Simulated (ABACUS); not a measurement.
**Run report: Ti, band-structure run**

The run: band-structure run of Ti (Im-3m, 1 atom in the cell). Method and program: Kohn-Sham DFT of a periodic cell, HCTH407, GBRV ultrasoft 1.5 PBE, no spin polarisation (ABACUS 3.10.1).

The structure derives from an entry of the Crystallography Open Database. It belongs to a series of runs on one base structure; here: bands on the converged density.

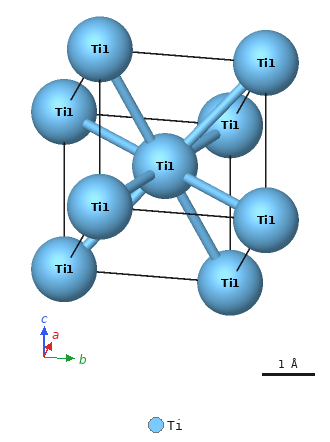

**Figure 1.** The structure as given in the input (ball-and-stick view of the cell 2 times as large as that of the calculation, set on its symmetry axes, seen at an oblique angle; atoms are numbered from 1 in the order of the input). Near neighbours in the crystal (not all of them lie inside the picture): Ti has 8 Ti at 2.84 Å.

**Key numbers**

```tsv
quantity	value
outcome	converged
space group (tolerance 0.01 Å)	Im-3m (229)
electrons treated	12
Fermi energy of the self-consistent step	12.488 eV
hardware	4 threads of Intel Xeon (Sapphire Rapids), 16 GiB of memory available, shared host
wall time	1.2 s (CPU time 4.5 s)
peak memory	0.36 GiB
```

**The input**
```
INPUT_PARAMETERS
suffix              Ti
calculation         nscf
basis_type          pw
pseudo_dir          ./
symmetry            -1
dft_functional      GGA_XC_HCTH_407
ecutwfc             40.0
pseudo_rcut         10
nspin               1
nbands              16
ks_solver           dav
smearing_method     fd
smearing_sigma      0.00367493
scf_thr             1e-08
scf_nmax            100
mixing_type         broyden
mixing_beta         0.7
ecutrho             320.0
init_chg            file
pw_diag_thr         1e-07
out_band            1
kpar                4
```

**File STRU**
```
ATOMIC_SPECIES
Ti 47.8670 ti_pbe_v1.4.uspp.F.UPF

LATTICE_CONSTANT
1.8897261246

LATTICE_VECTORS
-1.6410000000 1.6410000000 1.6410000000
1.6410000000 -1.6410000000 1.6410000000
1.6410000000 1.6410000000 -1.6410000000

ATOMIC_POSITIONS
Direct

Ti
0.0
1
0.0000000000 0.0000000000 0.0000000000 1 1 1
```

**File KPT**
```
K_POINTS
8
Line
0.00000000 0.00000000 0.00000000 10 // G
0.50000000 -0.50000000 0.50000000 10 // H
0.00000000 0.00000000 0.50000000 10 // N
0.00000000 0.00000000 0.00000000 10 // G
0.25000000 0.25000000 0.25000000 10 // P
0.50000000 -0.50000000 0.50000000 1 // H
0.25000000 0.25000000 0.25000000 10 // P
0.00000000 0.00000000 0.50000000 1 // N
```

Command:
```bash
OMP_NUM_THREADS=1 mpirun -np 4 abacus > log
```

**The program's output**
```
ABACUS v3.10.1

               Atomic-orbital Based Ab-initio Computation at UStc

 ------------------------------------------------------------------------------------

 READING GENERAL INFORMATION
                           global_out_dir = OUT.Ti/
                           global_in_card = INPUT
                               pseudo_dir = ./
                              orbital_dir =
                                    DSIZE = 4
                                    GSIZE = 1

 READING UNITCELL INFORMATION
                                    ntype = 1
                  lattice constant (Bohr) = 1.88973
              lattice constant (Angstrom) = 1

 READING ATOM TYPE 1
                               atom label = Ti
                      L=0, number of zeta = 1
                      L=1, number of zeta = 1
                      L=2, number of zeta = 1
             number of atom for this type = 1

                        TOTAL ATOM NUMBER = 1
DIRECT COORDINATES
    atom                   x                   y                   z     mag                  vx                  vy                  vz
taud_Ti1            0.0000000000        0.0000000000        0.0000000000  0.0000        0.0000000000        0.0000000000        0.0000000000

                          Volume (Bohr^3) = 119.284
                             Volume (A^3) = 17.676

 Lattice vectors: (Cartesian coordinate: in unit of a_0)
               -1.641              +1.641              +1.641
               +1.641              -1.641              +1.641
               +1.641              +1.641              -1.641
 Reciprocal vectors: (Cartesian coordinate: in unit of 2 pi/a_0)
                   +0           +0.304692           +0.304692
            +0.304692                  +0           +0.304692
            +0.304692           +0.304692                  +0
 The esolver type has been set to : ksdft_pw

                PAO radial cut off (Bohr) = 10

 Read in pseudopotential file is ti_pbe_v1.4.uspp.F.UPF
                     pseudopotential type = US
          exchange-correlation functional = PBE
                 nonlocal core correction = 1
                        valence electrons = 12
                                     lmax = 2
                           number of zeta = 4
                     number of projectors = 6
                           L of projector = 0
                           L of projector = 0
                           L of projector = 1
                           L of projector = 1
                           L of projector = 2
                           L of projector = 2
 XC functional updated to : GGA_XC_HCTH_407
          exchange-correlation functional = GGA_XC_HCTH_407
     initial pseudo atomic orbital number = 10

 SETUP THE ELECTRONS NUMBER
            electron number of element Ti = 12
      total electron number of element Ti = 12
            AUTOSET number of electrons:  = 12
                           occupied bands = 6
                                   NBANDS = 16
                                   NLOCAL = 9

%%%%%%%%%%%%%%%%%%%%%%%%%%%%%%%%%%%%%%%%%%%%%%%%%%%%%%%%%%%%%%%%%%%%%%%%%%%%%%%%%%%%%%%%%%%%%%%%%%%%%%%%%%
 Warning: the number of valence electrons in pseudopotential > 4 for Ti: [Ar] 3d2 4s2
 Pseudopotentials with additional electrons can yield (more) accurate outcomes, but may be less efficient.
 If you're confident that your chosen pseudopotential is appropriate, you can safely ignore this warning.
%%%%%%%%%%%%%%%%%%%%%%%%%%%%%%%%%%%%%%%%%%%%%%%%%%%%%%%%%%%%%%%%%%%%%%%%%%%%%%%%%%%%%%%%%%%%%%%%%%%%%%%%%%

 SETUP THE PLANE WAVE BASIS
 energy cutoff for charge/potential (unit:Ry) = 160
            fft grid for charge/potential = [ 24, 24, 24 ]
                        fft grid division = [ 1, 1, 1 ]
        big fft grid for charge/potential = [ 32, 32, 32 ]
                                     nbxx = 32768
                                     nrxx = 13824

 SETUP PLANE WAVES FOR CHARGE/POTENTIAL
                    number of plane waves = 4093
                         number of sticks = 345

 PARALLEL PW FOR CHARGE/POTENTIAL
     PROC   COLUMNS(POT)             PW
        1            345           4093
 --------------- sum -------------------
        1            345           4093
                            number of |g| = 73
                                  max |g| = 14.297
                                  min |g| = 0

 energy cutoff for dense charge/potential (unit:Ry) = 320
      fft grid for dense charge/potential = [ 32, 32, 32 ]
                                     nrxx = 32768

 SETUP PLANE WAVES FOR dense CHARGE/POTENTIAL
                    number of plane waves = 11489
                         number of sticks = 693

 PARALLEL PW FOR dense CHARGE/POTENTIAL
     PROC   COLUMNS(POT)             PW
        1            693          11489
 --------------- sum -------------------
        1            693          11489
                            number of |g| = 145
                                  max |g| = 28.7796
                                  min |g| = 0

----------- Double Check Mixing Parameters Begin ------------
mixing_type: broyden
mixing_beta: 0.7
mixing_gg0: 1
mixing_gg0_min: 0.1
mixing_ndim: 8
----------- Double Check Mixing Parameters End ------------

 SETUP K-POINTS
                                    nspin = 1
                                   nkstot = 62
K-POINTS DIRECT COORDINATES
 KPOINTS    DIRECT_X    DIRECT_Y    DIRECT_Z  WEIGHT
       1  0.00000000  0.00000000  0.00000000  1.0000
       2  0.05000000 -0.05000000  0.05000000  1.0000
       3  0.10000000 -0.10000000  0.10000000  1.0000
       4  0.15000000 -0.15000000  0.15000000  1.0000
       5  0.20000000 -0.20000000  0.20000000  1.0000
       6  0.25000000 -0.25000000  0.25000000  1.0000
       7  0.30000000 -0.30000000  0.30000000  1.0000
       8  0.35000000 -0.35000000  0.35000000  1.0000
       9  0.40000000 -0.40000000  0.40000000  1.0000
      10  0.45000000 -0.45000000  0.45000000  1.0000
      11  0.50000000 -0.50000000  0.50000000  1.0000
      12  0.45000000 -0.45000000  0.50000000  1.0000
      13  0.40000000 -0.40000000  0.50000000  1.0000
      14  0.35000000 -0.35000000  0.50000000  1.0000
      15  0.30000000 -0.30000000  0.50000000  1.0000
      16  0.25000000 -0.25000000  0.50000000  1.0000
      17  0.20000000 -0.20000000  0.50000000  1.0000
      18  0.15000000 -0.15000000  0.50000000  1.0000
      19  0.10000000 -0.10000000  0.50000000  1.0000
      20  0.05000000 -0.05000000  0.50000000  1.0000
      21  0.00000000  0.00000000  0.50000000  1.0000
      22  0.00000000  0.00000000  0.45000000  1.0000
      23  0.00000000  0.00000000  0.40000000  1.0000
      24  0.00000000  0.00000000  0.35000000  1.0000
      25  0.00000000  0.00000000  0.30000000  1.0000
      26  0.00000000  0.00000000  0.25000000  1.0000
      27  0.00000000  0.00000000  0.20000000  1.0000
      28  0.00000000  0.00000000  0.15000000  1.0000
      29  0.00000000  0.00000000  0.10000000  1.0000
      30  0.00000000  0.00000000  0.05000000  1.0000
[... 32 further k points ...]

           k-point number in this process = 16
       minimum distributed K point number = 15

[... K-POINTS CARTESIAN COORDINATES: 16 rows ...]

[... K-POINTS DIRECT COORDINATES: 16 rows ...]

 SETUP PLANE WAVES FOR WAVE FUNCTIONS
     energy cutoff for wavefunc (unit:Ry) = 40
              fft grid for wave functions = [ 24, 24, 24 ]
                    number of plane waves = 791
                         number of sticks = 117

 PARALLEL PW FOR WAVE FUNCTIONS
     PROC   COLUMNS(POT)             PW
        1            117            791
 --------------- sum -------------------
        1            117            791

 SETUP NONLOCAL PSEUDOPOTENTIALS IN PLANE WAVE BASIS
 Ti non-local projectors:
 projector 1 L=0
 projector 2 L=0
 projector 3 L=1
 projector 4 L=1
 projector 5 L=2
 projector 6 L=2
      TOTAL NUMBER OF NONLOCAL PROJECTORS = 18

 Init Non-Local PseudoPotential table :
 Init Non-Local-Pseudopotential done.

                                     npwx = 531

 Make real space PAO into reciprocal space.
       max mesh points in Pseudopotential = 673
     dq(describe PAO in reciprocal space) = 0.01
                                    max q = 763

 number of pseudo atomic orbitals for Ti is 4
WARNING: norm of atomic wavefunction # 3 of atomic type Ti is 0.999989, renormalized

 -------------------------------------------
 NONSELF-CONSISTENT
 -------------------------------------------
                                 init_chg = file
 try to read charge from file
 Read in the charge density: OUT.Ti//Ti-CHARGE-DENSITY.restart

 PW ALGORITHM --------------- ION=   1  ELEC=   1--------------------------------
 k(1/62) Iter steps (avg)=10 threshold=1e-07
 k(2/62) Iter steps (avg)=11 threshold=1e-07
 k(3/62) Iter steps (avg)=11 threshold=1e-07
 k(4/62) Iter steps (avg)=11 threshold=1e-07
 k(5/62) Iter steps (avg)=12 threshold=1e-07
 k(6/62) Iter steps (avg)=13 threshold=1e-07
 k(7/62) Iter steps (avg)=11 threshold=1e-07
 k(8/62) Iter steps (avg)=10 threshold=1e-07
 k(9/62) Iter steps (avg)=10 threshold=1e-07
 k(10/62) Iter steps (avg)=10 threshold=1e-07
 k(11/62) Iter steps (avg)=10 threshold=1e-07
 k(12/62) Iter steps (avg)=11 threshold=1e-07
 k(13/62) Iter steps (avg)=10 threshold=1e-07
 k(14/62) Iter steps (avg)=10 threshold=1e-07
 k(15/62) Iter steps (avg)=10 threshold=1e-07
 k(16/62) Iter steps (avg)=9 threshold=1e-07
[... levels at 16 k points of this process ...]

 Density error is 0.00000000000
                          Error Threshold = 1.00000000000e-07
----------------------------------------------------------
     Energy           Rydberg                 eV
----------------------------------------------------------
 E_KohnSham     -119.8881113459      -1631.1614367628
 E_KS(sigma->0) -119.8878882266      -1631.1584010685
 E_Harris       -119.8881113459      -1631.1614367628
 E_band         -12.3921685836       -168.6041033131
 E_one_elec     -41.4698321372       -564.2260121701
 E_Hartree      24.7594441801        336.8695201621
 E_xc           -18.6815079364       -254.1749551668
 E_Ewald        -84.4957692137       -1149.6239181994
 E_entropy(-TS) -0.0004462387        -0.0060713886
 E_descf        0.0000000000         0.0000000000
 E_exx          0.0000000000         0.0000000000
 E_Fermi        0.9203950967         12.5226177261
----------------------------------------------------------

 charge density convergence is achieved
 final etot is -1631.1614368 eV
 EFERMI = 12.522617726 eV

 STATE ENERGY(eV) AND OCCUPATIONS    NSPIN == 1
 1/16 kpoint (Cartesian) = 0.0000 0.0000 0.0000 (531 pws)
       1       -44.4803      0.0322581
       2       -20.2855      0.0322581
       3       -20.2855      0.0322581
       4       -20.2855      0.0322581
       5        6.58299      0.0322581
       6        13.4607    2.29311e-10
       7        13.4607    2.29311e-10
       8        13.4607    2.29310e-10
       9        15.1196    8.94528e-25
      10        15.1196    8.94526e-25
      11        29.6533        0.00000
      12        29.6533        0.00000
      13        29.6533        0.00000
      14        35.1933        0.00000
      15        35.1933        0.00000
      16        38.7723        0.00000

 2/16 kpoint (Cartesian) = 0.0000 0.030469 0.0000 (523 pws)
       1       -44.4747      0.0322581
       2       -20.3066      0.0322581
       3       -20.2950      0.0322581
       4       -20.2950      0.0322581
       5        6.74908      0.0322581
       6        13.4441    3.19865e-10
       7        13.4441    3.19863e-10
       8        13.5206    6.91715e-11
       9        14.9785    1.50292e-23
      10        15.1718    3.15110e-25
      11        29.2201        0.00000
      12        29.7812        0.00000
      13        29.7812        0.00000
      14        34.2242        0.00000
      15        36.0633        0.00000
      16        37.4116        0.00000

 3/16 kpoint (Cartesian) = 0.0000 0.060938 0.0000 (515 pws)
       1       -44.4585      0.0322581
       2       -20.3647      0.0322581
       3       -20.3228      0.0322581
       4       -20.3228      0.0322581
       5        7.23093      0.0322581
       6        13.4135    5.89786e-10
       7        13.4135    5.89776e-10
       8        13.6964    2.05905e-12
       9        14.5772    4.60230e-20
      10        15.3135    1.85156e-26
      11        28.4092        0.00000
      12        29.9873        0.00000
      13        29.9873        0.00000
      14        32.3306        0.00000
      15        36.0884        0.00000
      16        36.0884        0.00000

 4/16 kpoint (Cartesian) = 0.0000 0.091408 0.0000 (510 pws)
       1       -44.4339      0.0322581
       2       -20.4456      0.0322581
       3       -20.3668      0.0322581
       4       -20.3668      0.0322581
       5        7.97752      0.0322581
       6        13.4167    5.52484e-10
       7        13.4167    5.52484e-10
       8        13.9756    7.72949e-15
       9        13.9764    7.60882e-15
      10        15.5051    4.01030e-28
      11        27.6938        0.00000
      12        29.7259        0.00000
      13        29.7259        0.00000
      14        30.4189        0.00000
      15        35.6658        0.00000
      16        35.6658        0.00000

 5/16 kpoint (Cartesian) = 0.0000 0.12188 0.0000 (518 pws)
       1       -44.4041      0.0322581
       2       -20.5311      0.0322581
       3       -20.4232      0.0322581
       4       -20.4232      0.0322581
       5        8.89360      0.0322581
       6        13.2609    1.24681e-08
       7        13.5088    8.75759e-11
       8        13.5088    8.75726e-11
       9        14.3376    5.54140e-18
      10        15.7074    7.02071e-30
      11        27.1858        0.00000
      12        28.6538        0.00000
      13        28.6538        0.00000
      14        28.8623        0.00000
      15        36.4432        0.00000
      16        36.4432        0.00000

 6/16 kpoint (Cartesian) = 0.0000 0.15235 0.0000 (510 pws)
       1       -44.3725      0.0322581
       2       -20.6054      0.0322581
       3       -20.4870      0.0322581
       4       -20.4870      0.0322581
       5        9.81489      0.0322581
       6        12.5187      0.0167656
       7        13.7342    9.65215e-13
       8        13.7342    9.65215e-13
       9        14.7531    1.36565e-21
      10        15.9529    5.16924e-32
      11        26.8675        0.00000
      12        27.1131        0.00000
      13        27.1131        0.00000
      14        27.8404        0.00000
      15        38.0200        0.00000
      16        38.0200        0.00000

[... levels at 10 further k points ...]

 --------------------------------------------
 !FINAL_ETOT_IS -1631.161436762765 eV
 --------------------------------------------

 Output bands in file: OUT.Ti/BANDS_1.dat
```

**Standard output**
```
ABACUS v3.10.1

               Atomic-orbital Based Ab-initio Computation at UStc

 dft_functional readin is: GGA_XC_HCTH_407
 dft_functional in pseudopot file is: PBE
 Please make sure this is what you need

%%%%%%%%%%%%%%%%%%%%%%%%%%%%%%%%%%%%%%%%%%%%%%%%%%%%%%%%%%%%%%%%%%%%%%%%%%%%%%%%%%%%%%%%%%%%%%%%%%%%%%%%%
 Warning: the number of valence electrons in pseudopotential > 4 for Ti: [Ar] 3d2 4s2
 Pseudopotentials with additional electrons can yield (more) accurate outcomes, but may be less efficient.
 If you're confident that your chosen pseudopotential is appropriate, you can safely ignore this warning.
%%%%%%%%%%%%%%%%%%%%%%%%%%%%%%%%%%%%%%%%%%%%%%%%%%%%%%%%%%%%%%%%%%%%%%%%%%%%%%%%%%%%%%%%%%%%%%%%%%%%%%%%%

 UNIFORM GRID DIM        : 24 * 24 * 24
 UNIFORM GRID DIM(BIG)   : 32 * 32 * 32
 UNIFORM GRID DIM(DENSE) : 32 * 32 * 32
func,idGGA_XC_HCTH_407 164
 ---------------------------------------------------------
 ---------------------------------------------------------
 SPIN    KPOINTS         PROCESSORS  THREADS
 1       62              4           4
 ---------------------------------------------------------
 Use plane wave basis
 ---------------------------------------------------------
 ELEMENT NATOM       XC
 Ti      1
 ---------------------------------------------------------
 Initial plane wave basis and FFT box
 ---------------------------------------------------------
 -------------------------------------------
 NONSELF-CONSISTENT :
 -------------------------------------------
 START CHARGE      : file
 ITER       ETOT/eV          EDIFF/eV         DRHO     TIME/s
 DA1     -1.63116144e+03   0.00000000e+00   0.0000e+00   0.53
```
